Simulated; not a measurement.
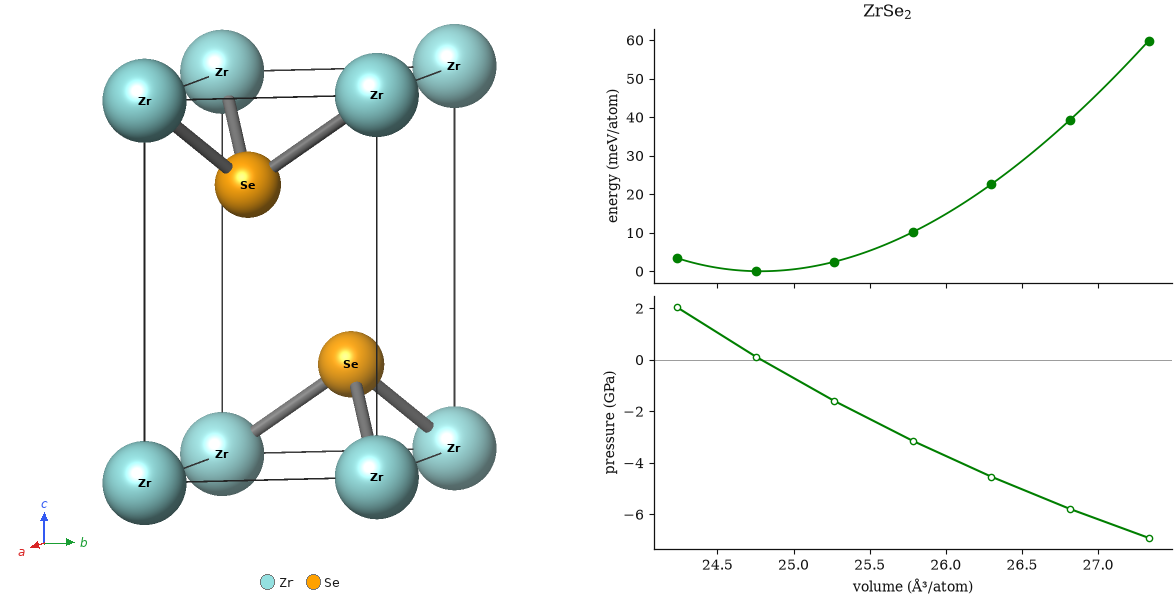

The picture above shows the energy and pressure against volume for ZrSe₂, space group P-3m1 (No. 164). The conventional cell is drawn beside the plot.

Cell as given: a = 3.798 Å, b = 3.798 Å, c = 6.192 Å, α = 90.00°, β = 90.00°, γ = 120.00°; 3 atoms.

Computed with an electronic-structure code: all-electron LAPW DFT, no spin polarisation; energies at scaled volumes of the given cell, shape and fractions fixed, counted from the fit's minimum, third-order Birch-Murnaghan fit. Level: LDA.

k mesh 8×8×5; occupations Fermi–Dirac; smearing width 0.05 eV; potentials all electron LAPW, scalar relativistic; program settings basis error eV/atom 0.002.

Give the fitted equation-of-state parameters.

Answer. A third-order Birch–Murnaghan fit gives V0 = 24.78 Å³/atom, B0 = 86.5 GPa and B′ = 4.1.

Read off the course of the pressure.

Answer. It falls from 2.03 GPa at volume 24.24 Å³/atom to −6.91 GPa at 27.33 Å³/atom, and changes sign near 24.79 Å³/atom.

Caveats: the atomic fractions, and in a volume scan the shape, are frozen while scaling, which makes layered, chain and framework solids too stiff.

The computed values:

| volume (Å³/atom) | energy (meV/atom) | pressure (GPa) |
| --- | --- | --- |
| 24.24 | 3.39 | 2.03 |
| 24.75 | 0.01 | 0.12 |
| 25.27 | 2.47 | −1.60 |
| 25.78 | 10.18 | −3.15 |
| 26.30 | 22.61 | −4.54 |
| 26.82 | 39.29 | −5.79 |
| 27.33 | 59.79 | −6.91 |

A run of the LDA equation of state behind this (3 atoms in its input) took 1.8 min of wall time on 2 threads of Intel Xeon Platinum 8375C (Ice Lake). The host was shared, and the program was a development build.
